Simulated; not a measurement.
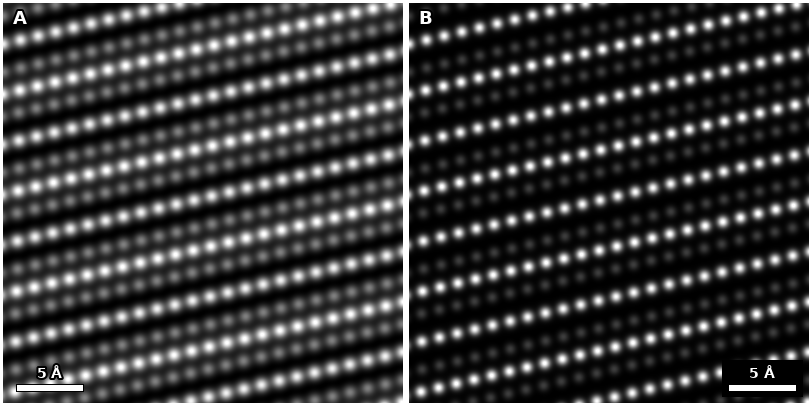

Two simulated images of the same area of TlBiSe₂ (R-3m, No. 166) along [310], with a probe of 0.71 Å. One is incoherent Z contrast (Z^1.6 per atom), the other the projected potential of neutral atoms blurred by the probe (iDPC-like, thin sample). Brightness is counted from the darkest point of the image. Structure used: the geometry relaxed with DFT, PBE-D3(BJ), plane waves, PAW.

Q: Which panel is which, and how can one tell?

B is the Z-contrast image and A the potential image. The columns of 1 Se per repeat reach about 23 % of the brightest peak (1 Bi) in B but about 49 % in A, mainly since the potential grows much more slowly with atomic number.

A run of the PBE-D3(BJ) relaxation behind this (4 atoms in its input) took 22 s (wall time) on 2 threads of Arm Neoverse V1, with a peak memory of 0.47 GiB. The host was shared with other jobs. The program was a development build.
